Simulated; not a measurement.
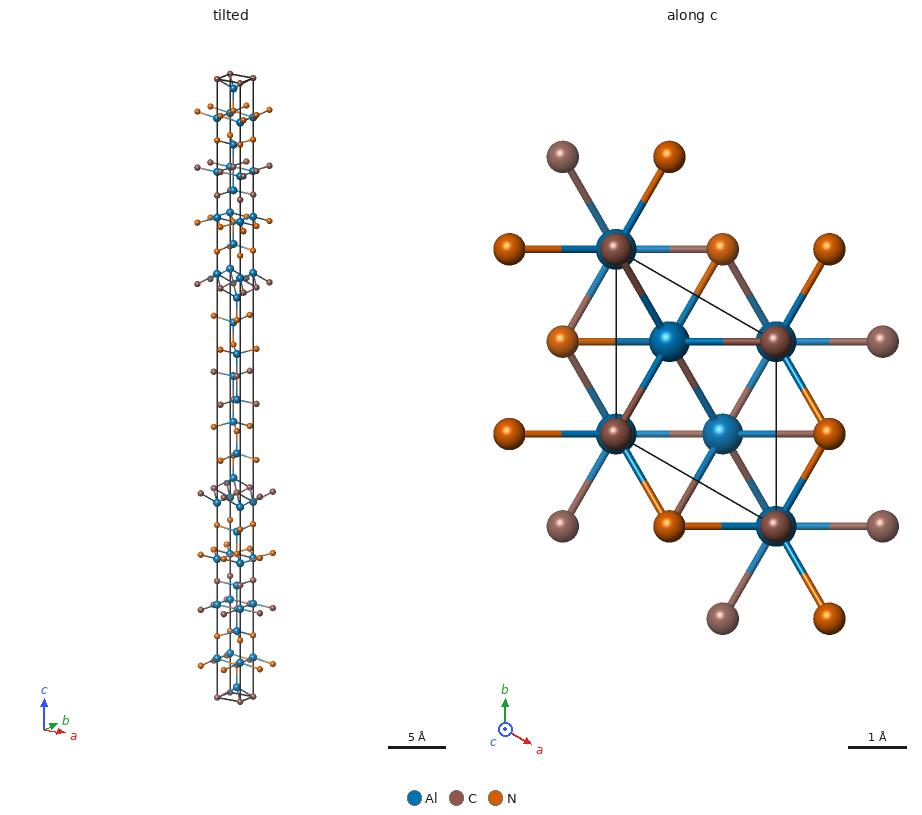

Drawn in the ball-and-stick manner and seen slightly off an axis and along the c axis. The frame is the conventional unit cell; atoms at its boundary are shown with their periodic copies. Some atoms of the next cells are drawn as well.

Sticks join Al–C up to 2.56 Å, Al–N up to 2.47 Å (cut-off distances).

The composition is Al8C3N4.

Question: Give the coordination environment of N.

Answer: Four Al in a distorted tetrahedral arrangement at about 1.9 to 2.0 Å.

Question: Is the bonded network molecular, chain-like, layered or three-dimensional?

Answer: The bonds build a three-dimensional framework.

The cell started as a structure as deposited in the Crystallography Open Database. Earlier steps of the study may have refined or changed the cell and positions. It went into a calculation with the program.

At this level of theory the cell isn't at rest (compressed, at 5 GPa and force components up to 2.3 eV/Å), so its distances can differ from those at equilibrium, the more so the softer the solid.

The run behind this (15 atoms in its input) took 65 s (wall time) on one thread of Arm Neoverse V1. The command was `dft run input.yaml --threads 1 --pin off --max-ram 2560MiB --backend cpu --events-out ev --progress --plain --runs-dir out`. The host was shared with other jobs. The program was a development build.
